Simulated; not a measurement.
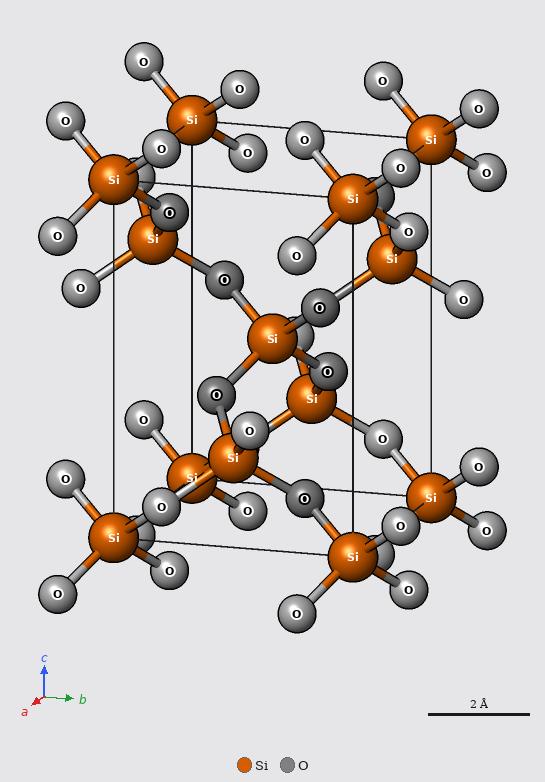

Fig. 1: The structure (ball-and-stick view of the cell 2 times as large as that of the calculation, set on its symmetry axes, seen slightly off an axis; neighbours outside the cell are drawn fainter). An atom can appear more than once, as a periodic image.

# Run report: SiO$_{2}$, single-point calculation

- system: SiO$_{2}$ (I-42d, 6 atoms in the cell)
- method: DFT, PBE, plane waves, PAW, no spin polarisation

The structure derives from an entry of the Crystallography Open Database. Some settings of this run were made unusual or wrong on purpose.

### Input
```yaml
crystal:
  lattice:
    - [-2.5133692696, 2.5133692696, 3.6893906705]
    - [2.5133692696, -2.5133692696, 3.6893906705]
    - [2.5133692696, 2.5133692696, -3.6893906705]
  atoms:
    - { symbol: Si, position: [0.0, 0.0, 0.0] }
    - { symbol: Si, position: [0.75, 0.25, 0.5] }
    - { symbol: O, position: [1.0266921045, 0.625, 0.9016921045] }
    - { symbol: O, position: [0.375, 0.2766921045, 0.4016921045] }
    - { symbol: O, position: [0.7233078955, 0.125, 0.0983078955] }
    - { symbol: O, position: [0.875, -0.0266921045, 0.5983078955] }
basis:
  ecutwfc: 420
kpoints:
  mp_grid: { grid: [6, 6, 6] }
hamiltonian:
  xc: pbe
scf:
  occupations: { method: gaussian, width: 0.05 }
  mixing: { algorithm: broyden, beta: 1.0, ndim: 1, preconditioner: none }
  max_iter: 50
output:
  forces: true
  eigenvalues: true
  stress: true
```

Hardware: 2 threads of Arm Neoverse V2, 24 GiB of memory available, shared host.

Launched with:
```bash
dft run input.yaml --threads 2 --pin off --max-ram 5120MiB --backend cpu --events-out ev --progress --plain --runs-dir out
```

### The program's output
```
Engine: dft, aarch64-unknown-linux-gnu
Pseudopotentials: kind: paw
Pseudopotential: Si, paw, valence charge 4, recommended cutoff 420 eV (normal), Si.paw
Pseudopotential: O, paw, valence charge 6, recommended cutoff 420 eV (normal), O.paw
Functional definition: PBE
  parameter kappa = 0.804
  parameter beta = 0.06672455060314922
  exchange = pbe_x(kappa = kappa, mu = beta*pi^2/3)
  correlation = pbe_c(beta = beta)
Crystal: 6 atoms, lattice volume = 93.224 Å³
Basis set: ecut = 420 eV, 1849 PW (Γ), exchange–correlation on 72×72×72 points (8 copies of the dense FFT grid, shifted against one another)
Bands: 22, of which v1, the nominal top of the filled ones, is band 16 counted from 1 (15 counted from 0)
Symmetry: 8 space group operations
Space group: I-42d (ITA 122), of the structure as read, at distance tolerance 4.5e-5 Å
k-points: 30 of 216 (time reversal used)
Non-local potential: Si, projectors of the file, l = 0: 2, l = 1: 2, l = 2: 2
Non-local potential: O, projectors of the file, l = 0: 2, l = 1: 2, l = 2: 1
PAW form: soft (Blöchl's): semilocal exchange-correlation on the pseudo side does not see the compensation charge
PAW one-centre angular grid: Si, 110 points (default); XC on 64 Gauss nodes
PAW one-centre angular grid: O, 110 points (default); XC on 64 Gauss nodes
Initial density: superposition of atomic densities (neutral atoms: chi_scale 0, normalization atom), corrected by the library's trained network
Initial wavefunctions: pseudopotential atomic-orbital guess
Functional: x = pbe(κ = 0.804, μ = 0.2195149727645171), c = pbe(β = 0.06672455060314922)
SCF iter   1: F=—  HF=-3546.946406 eV  |F-HF|=—  |Δ(HF+E_count)|=         —  Δρ=1.18e-3  dr2=3.58e-4  ethr=1.77e-3  ⟨swp⟩=6.0  Hψ=3771  notcnv=0
SCF iter   2: F=—  HF=-3546.949419 eV  |F-HF|=—  |Δ(HF+E_count)|=   3.01e-3  Δρ=6.12e-4  dr2=2.02e-4  ethr=1.12e-6  ⟨swp⟩=3.1  Hψ=1625  notcnv=0  defer=22  κ⁻¹=1.0e0(r=1)
SCF iter   3: F=—  HF=-3546.949331 eV  |F-HF|=—  |Δ(HF+E_count)|=   8.81e-5  Δρ=1.58e-4  dr2=1.06e-5  ethr=6.31e-7  ⟨swp⟩=2.0  Hψ=961  notcnv=0  defer=4  κ⁻¹=1.0e0(r=1)
automatic band count: iteration 3 solves 21 bands in place of 22: the levels show a gap, and the empty bands left out lie too high to hold charge; the band table lists the bands solved (type scf.n_extra_bands for more)
SCF iter   4: F=—  HF=-3546.949336 eV  |F-HF|=—  |Δ(HF+E_count)|=   5.56e-6  Δρ=1.86e-4  dr2=2.46e-5  ethr=3.32e-8  ⟨swp⟩=2.0  Hψ=1081  notcnv=0  defer=4  κ⁻¹=1.0e0(r=1)
SCF iter   5: F=—  HF=-3546.949329 eV  |F-HF|=—  |Δ(HF+E_count)|=   6.97e-6  Δρ=3.63e-5  dr2=8.68e-7  ethr=3.32e-8  ⟨swp⟩=2.0  Hψ=1058  notcnv=0  defer=4  κ⁻¹=1.0e0(r=1)
SCF iter   6: F=-3546.949329 eV  HF=-3546.949329 eV  |F-HF|=1.38e-8  |Δ(HF+E_count)|=   2.53e-7  Δρ=5.41e-6  dr2=1.79e-8  ethr=3.13e-10  ⟨swp⟩=7.0  Hψ=3194  notcnv=0
SCF 1 converged in 6 iterations: F = -3546.949329 eV  dr2 = 1.79e-8
  greatest PAW one-centre occupation: 0.860 electrons in one spin orbital (limit 2), on the O atom at site 5 (counted from 0), in its partial waves of l = 0
SCF converged after 6 iterations
Stability not checked: this state was not tested for a lower state beside it, because the mixer in use, unlike msr1, does not test its closes by its own steps (another_mixer; see scf.mixing.algorithm and scf.lower_state_search)
Free energy (F): -3546.949329 eV
Harris-Foulkes:  -3546.949329 eV  (|F-HF|=1.38e-8)
Internal energy: -3546.949329 eV  (E = F + TS)
E sigma→0 (E₀):  -3546.949329 eV
Fermi energy:    2.736319 eV
--- Per-component energies (eV) ---
  E_band       = -180.532397
  E_kinetic    = 781.863994
  E_local      = -2107.703556  (includes V_loc(G=0)·N_el)
  E_nonlocal   = 234.809667
  E_hartree    = 762.833803
  E_xc         = -403.234996
  E_vxc        = -467.279760  (∫ρ·V_xc dr)
  E_paw        = -1657.646706  (= ΣΔE_a)
  E_vpaw       = -147.898433  (= ΣTr[D̂ρ^β])
  E_aug_tail   = 0.009808  (compensation charges beyond the density's cutoff)
  E_ewald      = -1157.881343
  E_smearing   = -0.000000  (= −TS)
  E_closure    = 0.000000  (closes the sum)
  Σ components = -3546.949329   (vs F -3546.949329, Δ=0.00e0)
--- Forces (eV/Å), atoms counted from 1 ---
  atom   1  Si     0.00000000    -0.00000000     0.00000000
  atom   2  Si    -0.00000000     0.00000000     0.00000000
  atom   3  O     -0.00000000    -2.26482289     0.00000000
  atom   4  O     -2.26482289     0.00000000    -0.00000000
  atom   5  O     -0.00000000     2.26482289     0.00000000
  atom   6  O      2.26482289     0.00000000     0.00000000
  max |Σ_I F_I| component: 4.44e-16 eV/Å
--- Stress (GPa, compression-positive) ---
      -21.362077       0.000000       0.000000
        0.000000     -21.362077       0.000000
        0.000000       0.000000     -15.724482
  P = ⅓ Tr σ = -19.4829 GPa (-194.829 kbar)
--- Band table (eV; the first three rows and the last of 30) ---
  k-point 0: bands = ["-17.7185", "-16.0975", "-16.0975", "-15.8809", "-7.3835", "-4.2343", "-4.2343", "-3.6087", "-1.8433", "-1.1895", "-0.7623", "-0.5237", "-0.5237", "-0.3569", "0.2490", "0.2490", "5.0990", "8.1550", "10.8719", "10.8719", "11.0510"]
  k-point 1: bands = ["-17.6198", "-16.2205", "-16.0976", "-15.9088", "-7.2028", "-4.5265", "-4.0846", "-3.5064", "-1.9091", "-1.2162", "-0.7331", "-0.6583", "-0.4999", "-0.3988", "0.2506", "0.2590", "5.6607", "8.4313", "10.0963", "10.1260", "10.9791"]
  k-point 2: bands = ["-17.3445", "-16.5407", "-16.0870", "-15.9776", "-6.6988", "-5.1829", "-3.7304", "-3.3905", "-2.0067", "-1.5246", "-0.9110", "-0.8327", "-0.2700", "-0.1739", "0.2314", "0.2660", "6.8549", "8.9886", "9.1866", "9.4749", "10.3630"]
  k-point 29: bands = ["-16.8881", "-16.8881", "-16.1384", "-16.1384", "-5.6880", "-5.6880", "-3.6355", "-3.6355", "-1.3264", "-1.3264", "-1.0713", "-1.0713", "-0.9334", "-0.9334", "0.3733", "0.3733", "8.1481", "8.1481", "8.5741", "8.5741", "10.4091"]
```

### Outcome

```csv
quantity,value
outcome,converged
space group (tolerance 0.01 Å),I-42d (122)
electrons treated,32
free energy,−3546.9493 eV
Fermi energy,2.736 eV
gap on the k-point mesh,4.73 eV
pressure,−19.48 GPa
largest force (length of the vector),2.265 eV/Å
wall time,2.6 s (CPU time 5.1 s)
peak memory,0.31 GiB
```

### Notes

A setting was made wrong on purpose: mixing far too strong (`scf.mixing`). It hardly changed the energy here: the run converged to that of the sound run within 1 meV per atom.
